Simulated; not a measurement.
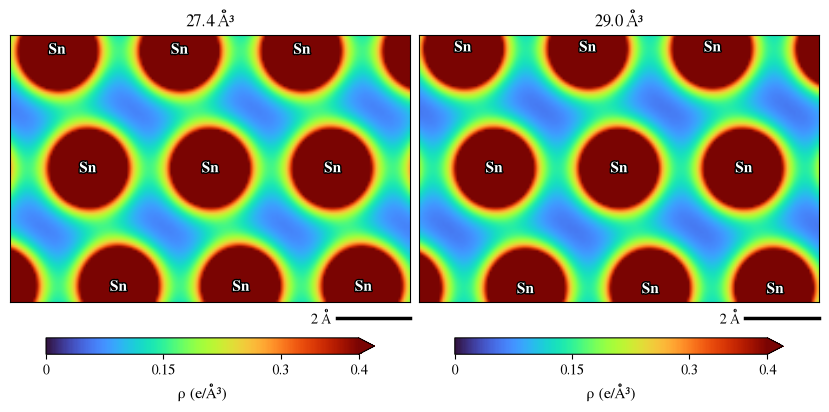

Sn. The valence electron density of cells scaled evenly to different volumes (given per atom above each panel), on the (010) plane of each (indices in the axes of the cell below), at one length scale and on one colour scale.

A structure from a database of computed crystals, not necessarily the ambient phase.

Method: Kohn-Sham DFT of a periodic cell, HSE06, built-in PAW.

Core electrons are frozen (PAW), and the valence fields are smoothed inside the atomic spheres.

The largest cell:

```
CELL_PARAMETERS angstrom
-2.06899 2.06899 1.69333
2.06899 -2.06899 1.69333
2.06899 2.06899 -1.69333
ATOMIC_POSITIONS crystal
Sn 0.00000 0.00000 0.00000
```

| volume (Å³/atom) | Sn–Sn contact in the plane (Å) | ρ at its midpoint (e/Å³) | pressure (GPa) | 
| --- | --- | --- | --- |
| 27.35 | 3.316 | 0.159 | −0.2 | 
| 28.45 | 3.359 | ? | ? | 
| 28.99 | 3.381 | 0.144 | −2.6 | 

Estimate the missing row, and compare with the calculation.

Over the known rows ln ρ falls by 1.52 per Å of Sn–Sn distance (the line through the two), which gives 0.149 e/Å³ at 3.359 Å; the calculation gives 0.149 e/Å³. For the pressure, a straight line in volume between the neighbouring rows gives −1.8 GPa; the calculation gives −1.9.

Time and hardware: 3 timed runs behind this (HSE06 single point) took 9.7 to 11 s of wall time each, on one NVIDIA H100 GPU, with 2 threads of AMD EPYC 7R13 (Zen 3). The hosts were shared with other jobs. The program was a development build.
